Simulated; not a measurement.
# Energy of CdS along an even scaling of the cell

System: CdS (F-43m, 2 atoms in the cell).
Method: Kohn-Sham DFT of a periodic cell, PBE, built-in PAW, no spin polarisation.

The 7 runs differ only in the geometry, by an even scaling of the cell at fixed fractional positions. The structure derives from an entry of the Crystallography Open Database.

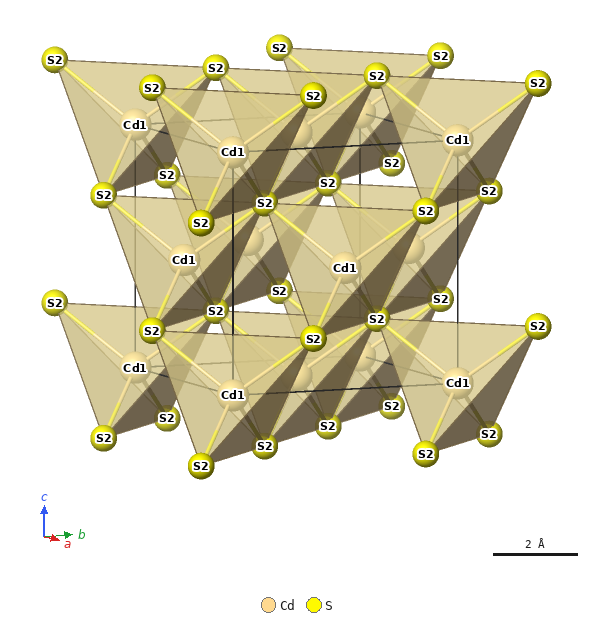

Figure 1. The structure of run 4 (polyhedral view of the cell 4 times as large as that of the calculation, set on its symmetry axes, seen slightly off an axis; polyhedra are completed across the faces of the cell; atoms are numbered from 1 in the order of the input).

**Input of run 4**
```yaml
crystal:
  lattice:
    - [0.0, 2.9165, 2.9165]
    - [2.9165, 0.0, 2.9165]
    - [2.9165, 2.9165, 0.0]
  atoms:
    - { symbol: Cd, position: [0.0, 0.0, 0.0] }
    - { symbol: S, position: [0.75, 0.75, 0.75] }
hamiltonian:
  xc: pbe
  pseudopotentials: { kind: paw }
kpoints:
  mp_grid: { grid: [8, 8, 8] }
scf:
  occupations: { method: fermi_dirac, width: 0.05 }
output:
  forces: true
  stress: true
  eigenvalues: true
```

Command:
```bash
dft run input.yaml --threads 1 --pin off --max-ram 2560MiB --backend cpu --events-out ev --progress --plain --runs-dir out
```

Lattice vectors (Å) and fractional positions of run 4:
```
   0.000000    2.916500    2.916500
   2.916500    0.000000    2.916500
   2.916500    2.916500    0.000000
Cd  0.000000  0.000000  0.000000
S   0.750000  0.750000  0.750000
```

Run 2 differs from it as follows:
```diff
-    - [0.0, 2.9165, 2.9165]
-    - [2.9165, 0.0, 2.9165]
-    - [2.9165, 2.9165, 0.0]
+    - [0.0, 2.8770830059, 2.8770830059]
+    - [2.8770830059, 0.0, 2.8770830059]
+    - [2.8770830059, 2.8770830059, 0.0]
```

**Results, with one run withheld**

| run | volume per atom (Å³) | free energy per atom, from the lowest run given (meV) | pressure (GPa) | gap on the mesh (eV) |
| --- | --- | --- | --- | --- |
| 1 | 23.319 | 57.05 | 7.53 | 1.27 |
| 2 | 23.815 | ? | ? | ? |
| 3 | 24.312 | 20.94 | 4.24 | 1.19 |
| 4 | 24.808 | 10.00 | 2.85 | 1.15 |
| 5 | 25.304 | 3.16 | 1.59 | 1.10 |
| 6 | 25.800 | 0.00 | 0.47 | 1.06 |
| 7 | 26.296 | 0.15 | −0.55 | 1.02 |

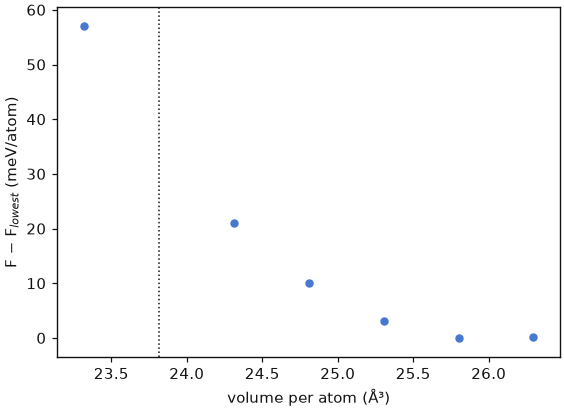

Figure 2. Free energy per atom of the runs given; the dotted line marks run 2.

What should run 2 give?

A cubic polynomial in V^(−2/3) (the Birch–Murnaghan form), fitted to the 6 runs given, misses them by under 0.01 meV per atom. With x = V^(−2/3) − 0.11715 Å⁻², it reads F = 7.8078 + 4988.2 x + 7.7096e+05 x² + 1.7771e+06 x³ (meV per atom). At run 2 it gives 36.47 meV per atom, and the run itself gives 36.45. The slope of the fit gives a pressure −dF/dV of 5.80 GPa there, and the run prints 5.80 GPa. The fit has its minimum at 26.022 Å³ per atom, where V d²F/dV² gives 53.5 GPa: the bulk modulus at this level, since symmetry fixes the shape and the positions. The gap on the mesh goes, without turning, from 1.27 eV in run 1 to 1.02 eV in run 7; run 2 has 1.23 eV. These are gaps of this functional on this mesh, which can miss the band edges; they aren't the measured gap.

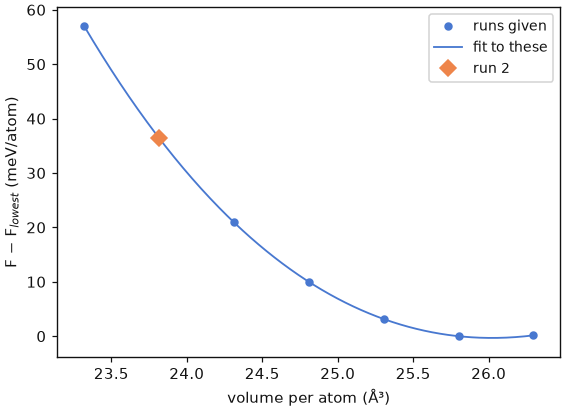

Figure 3. The fit and the withheld run.

**Output, shortened to warnings, some set-up lines, iterations and results (run 2)**
```
Basis set: ecut = 420 eV, 941 PW (Γ), exchange–correlation on 60×60×60 points (8 copies of the dense FFT grid, shifted against one another)
Symmetry: 24 space group operations
k-points: 29 of 512 (time reversal used)
Initial density: superposition of atomic densities (neutral atoms: chi_scale 0, normalization atom), corrected by the library's trained network
[...]
SCF iter   1: F=—  HF=-9157.754249 eV  |F-HF|=—  |Δ(HF+E_count)|=         —  Δρ=5.92e-4  dr2=1.71e-4  ethr=1.77e-3  ⟨swp⟩=5.3  Hψ=2404  notcnv=0
SCF iter   2: F=—  HF=-9157.754907 eV  |F-HF|=—  |Δ(HF+E_count)|=   6.58e-4  Δρ=3.21e-4  dr2=2.87e-5  ethr=6.56e-7  ⟨swp⟩=2.6  Hψ=1129  notcnv=0
SCF iter   3: F=—  HF=-9157.754898 eV  |F-HF|=—  |Δ(HF+E_count)|=   8.74e-6  Δρ=1.14e-4  dr2=2.96e-6  ethr=1.10e-7  ⟨swp⟩=2.7  Hψ=953  notcnv=0
SCF iter   4: F=—  HF=-9157.754920 eV  |F-HF|=—  |Δ(HF+E_count)|=   2.15e-5  Δρ=3.08e-5  dr2=2.39e-7  ethr=1.14e-8  ⟨swp⟩=2.0  Hψ=754  notcnv=0
SCF iter   5: F=-9157.754922 eV  HF=-9157.754922 eV  |F-HF|=4.95e-8  |Δ(HF+E_count)|=   1.78e-6  Δρ=7.57e-6  dr2=3.89e-8  ethr=9.17e-10  ⟨swp⟩=2.0  Hψ=754  notcnv=0
SCF iter   6: F=-9157.754922 eV  HF=-9157.754922 eV  |F-HF|=1.68e-9  |Δ(HF+E_count)|=   6.56e-8  Δρ=3.59e-6  dr2=3.94e-9  ethr=1.50e-10  ⟨swp⟩=2.0  Hψ=1624  notcnv=0
SCF 1 converged in 6 iterations: F = -9157.754922 eV  dr2 = 3.94e-9
SCF converged after 6 iterations
Free energy (F): -9157.754922 eV
Harris-Foulkes:  -9157.754922 eV  (|F-HF|=1.68e-9)
Internal energy: -9157.754922 eV  (E = F + TS)
E sigma→0 (E₀):  -9157.754922 eV
Entropy (-TS):   -0.000000 eV (-0.000 meV/atom)
Fermi energy:    8.155585 eV
--- Per-component energies (eV) ---
  E_band       = -494.269704
  E_kinetic    = 613.119840
  E_local      = -3950.995039  (includes V_loc(G=0)·N_el)
  E_nonlocal   = 62.098913
  E_hartree    = 1818.210927
  E_xc         = -274.525081
  E_vxc        = -309.976428  (∫ρ·V_xc dr)
  E_paw        = -4683.624053  (= ΣΔE_a)
  E_vpaw       = -544.937316  (= ΣTr[D̂ρ^β])
  E_aug_tail   = 0.000016  (compensation charges beyond the density's cutoff)
  E_ewald      = -2742.040443
  E_smearing   = -0.000000  (= −TS)
  E_closure    = -0.000000  (closes the sum)
  Σ components = -9157.754922   (vs F -9157.754922, Δ=0.00e0)
--- Forces (eV/Å), atoms counted from 1 ---
  atom   1  Cd    -0.00000000    -0.00000000     0.00000000
  atom   2  S      0.00000000    -0.00000000    -0.00000000
  max |Σ_I F_I| component: 9.25e-17 eV/Å
--- Stress (GPa, compression-positive) ---
        5.798365      -0.000000      -0.000000
        0.000000       5.798365       0.000000
       -0.000000       0.000000       5.798365
  P = ⅓ Tr σ = 5.7984 GPa (57.984 kbar)
```

Cost: 7 timed runs behind this (PBE single point; inputs of 2 atoms) took 1.4 to 3.7 s of wall time each (median 1.6 s), on one thread of Intel Xeon at 2.3 GHz. The hosts were shared with other jobs. The program was a development build.
